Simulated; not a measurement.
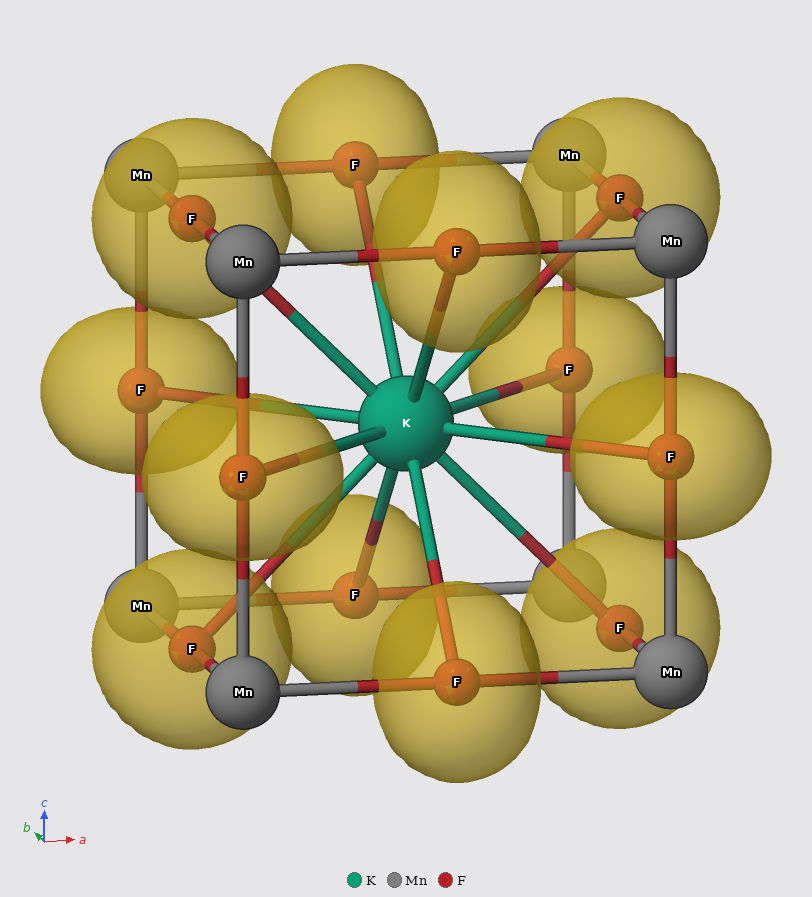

KMnF$_{3}$. Isosurface of the ELF at 0.6 (yellow), seen slightly off an axis. Core shells and regions of very low density are left out. Sticks mark near contacts.

Space group Pm-3m; changed on purpose from its base cell (volume × 1.03); computed pressure about −2 GPa in this cell; spin-polarised.

All numbers below come from an electronic-structure code, DFT r2SCAN, scalar-relativistic, plane waves, PAW.

Core electrons are frozen (PAW), and the valence fields are smoothed inside the atomic spheres.

Input file:

```
crystal:
  lattice:
    - [4.228917143, 0.0, 0.0]
    - [0.0, 4.228917143, 0.0]
    - [0.0, 0.0, 4.228917143]
  atoms:
    - { symbol: K, position: [0.5, 0.5, 0.5] }
    - { symbol: Mn, position: [0.0, 0.0, 0.0], spin: 4.65 }
    - { symbol: F, position: [0.5, 0.0, 0.0] }
    - { symbol: F, position: [0.0, 0.5, 0.0] }
    - { symbol: F, position: [0.0, 0.0, 0.5] }
basis:
  ecutwfc: 500
kpoints:
  mp_grid: { grid: [6, 6, 6] }
hamiltonian:
  xc: r2scan
scf:
  occupations: { method: gaussian, width: 0.02 }
output:
  forces: true
  stress: true
  eigenvalues: true
  populations: true
  write_density: true
  write_potential: true
  elf: true
  volumetric_format: npy
magnetization:
  spin_polarized: true
```

Command:

```sh
dft run input.yaml --threads 2 --pin off --max-ram 5120MiB --backend cpu --events-out ev --progress --plain --runs-dir out
```

Below, planes, directions and counts refer to the conventional cell (a = 4.23 Å, b = 4.23 Å, c = 4.23 Å, α = 90.00°, β = 90.00°, γ = 90.00°).

Q: Identify the bonds, lone pairs and shells in this picture.

A: At this value the surface marks out three regions wrapped around F (the valence shell of each), counted in one cell of 5 atoms. Regions shared between cells count once.

Values along some short contacts:
Mn–F (2.11 Å): the ELF peaks at about 0.80 in the valence shell of F, 0.6 Å from its nucleus, and drops to about 0.05 between the two atoms (no localised pair shows between them). K–F (2.99 Å): the ELF is about 0 at the midpoint: a largely ionic contact.

Q: Metal or insulator at this level of theory?

A: It is gapped, with a Kohn–Sham gap of 2.1 eV at the computed k-points (the band edges may lie off the mesh, which would make the gap smaller).

A run of the r2SCAN single point behind this (5 atoms in its input) needed 12 s of wall time on 2 threads of Arm Neoverse V2, with a peak memory of 0.56 GiB. The host was shared with other jobs. The program was a development build.
